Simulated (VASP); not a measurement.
System: GaS, space group P6_3/mmc (No. 194), 8 atoms in the cell; a = 3.588 Å, c = 15.423 Å (hexagonal axes). Starting point: PBE, VASP PAW PBE potentials, release 64 (Ga_d_GW, S_GW), no spin polarisation, no spin-orbit coupling, 6×6×1 k mesh, 500 eV cutoff, Gaussian smearing of 0.01 eV (VASP). Many-body step: G0W0 with GW iterations 1, cutoff of the response function 150 eV, frequency points 48 and empty bands 647.

In PBE the smallest gap over these k points is 1.54 eV, with direct gaps of 1.65 eV at Γ, 3.22 eV at M and 3.73 eV at K.

What does G0W0 give?

Answer. Over the k points that were corrected, the smallest gap goes from 1.54 eV in PBE (Γ to M) to 2.39 eV in G0W0 (Γ to M), a change of +0.85 eV (+55 %). Counted from the valence top, the lowest empty level moves by +1.16 eV at Γ, +0.85 eV at M and +0.80 eV at K; over the 7 points that were corrected the shifts run from +0.80 to +1.23 eV: a spread of 0.43 eV on a mean of 0.97 eV, so one scissor shift doesn't describe this level. The top filled level also moves against the valence top, by −0.12 eV at K. The quasiparticle weight (renormalisation factor) lies between 0.76 and 0.79 for the top filled and first empty levels.

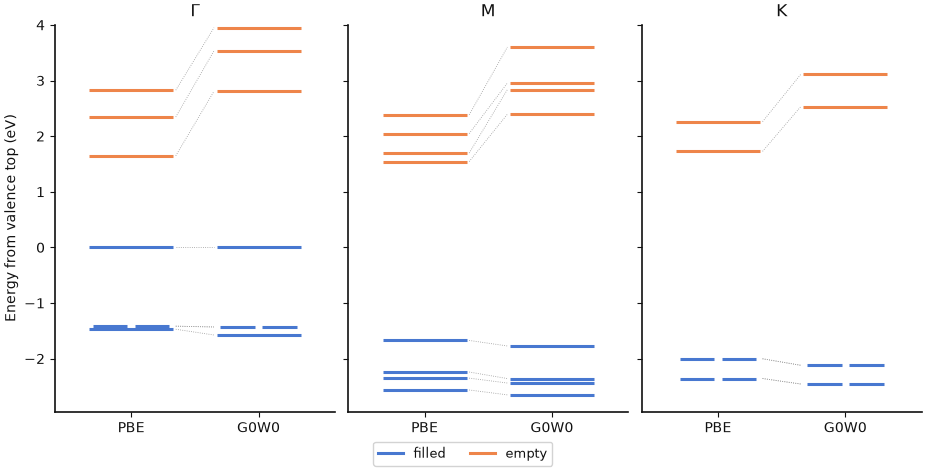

Levels at Γ, M and K in PBE and in G0W0, each set counted from its own valence top.

| k point | PBE direct gap (eV) | G0W0 direct gap (eV) |
| --- | --- | --- |
| Γ | 1.65 | 2.81 |
| M | 3.22 | 4.17 |
| K | 3.73 | 4.65 |

Bands, screening cutoff and mesh are small and nothing is extrapolated, so the quasiparticle values aren't converged. An odd mesh through Γ misses points on the zone boundary, where band edges often lie. The cell was derived from a database entry in an earlier step, so it needn't be the measured one.

Run time: the VASP run behind this (8 atoms in its input) took 28 min on 4 MPI ranks of Intel Xeon 6975P-C (Granite Rapids). The command was `mpirun -np 4 vasp_std > vasp.out`. The host was shared, so the time is rough.
